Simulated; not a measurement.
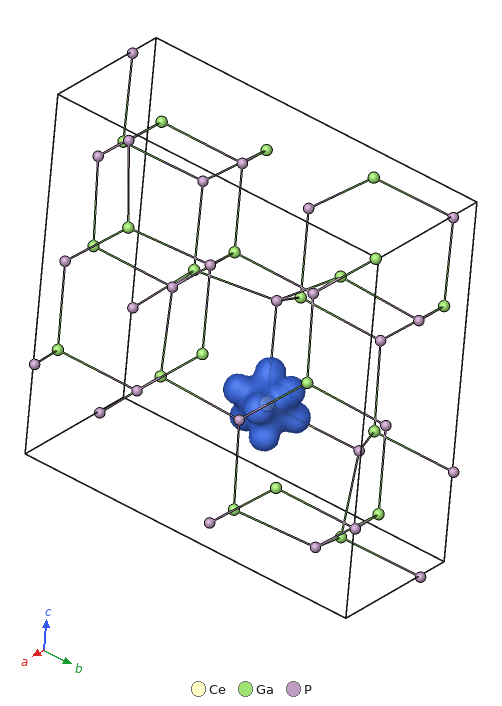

CeGa$_{15}$P$_{16}$ (cell with a defect). Isosurfaces of the spin density (up minus down) at +0.04 (blue) and −0.04 e/Å³ (red), seen slightly off an axis. Sticks mark near contacts.

The SCF solution may not be the lowest one; Hubbard U of 5 eV on Ce f only; spin-polarised.

All numbers below come from an electronic-structure code, DFT PBE+U, scalar-relativistic, plane waves, PAW.

Core electrons are frozen (PAW), and the valence fields are smoothed inside the atomic spheres.

Q: Describe the spin distribution.

A: The largest spin moments sit on Ce: +1.0 μB in one cell of 32 atoms: a single local moment. The cell of the calculation (32 atoms) carries 1.0 μB of net spin moment. Only one sign reaches the isovalue.

Time and hardware: the PBE+U relaxation behind this (32 atoms in its input) took 77 s (wall time) on 8 threads of Arm Neoverse V1, with a peak memory of 2.5 GiB. The host was shared, and the program was a development build.
